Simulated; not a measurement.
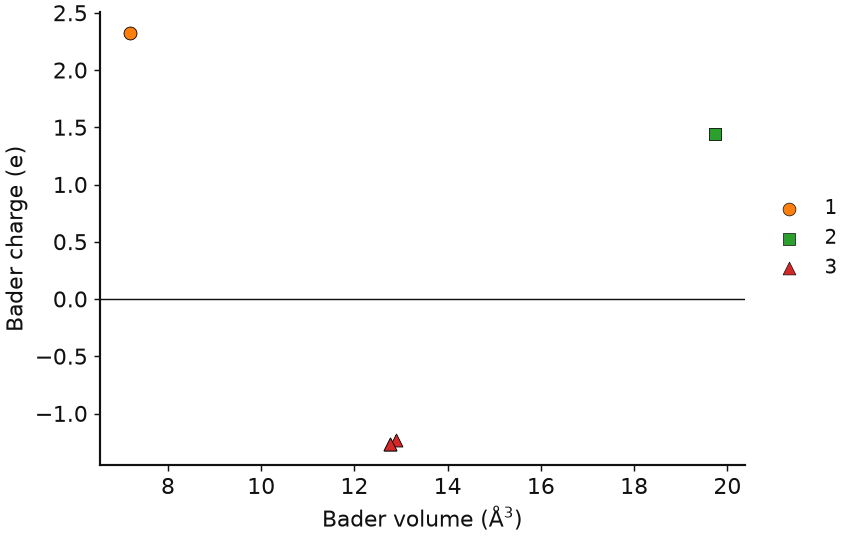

Bader charges of the atoms (positive: electrons lost), against the volumes of their basins.

System: TiPbO$_{3}$, space group P4mm (No. 99), 10 atoms in the cell.

DFT with r2SCAN, PAW plane waves, no spin polarisation, 7×4×6 k mesh.

Q: Which number is which element?

A: 1 is Ti; 2 is Pb; 3 is O. The Bader charges are Ti +2.33 e, Pb +1.44 e and O −1.26 e.

The atoms aren't at rest in this cell (largest force 0.6 eV/Å), so the relaxed material can differ. The cell is at −9 GPa in this functional. Spin-orbit coupling is left out, which matters for Pb.

Timing: the run behind this (10 atoms in its input) took 3.5 min of wall time on one thread (processor not recorded). The program was a development build.
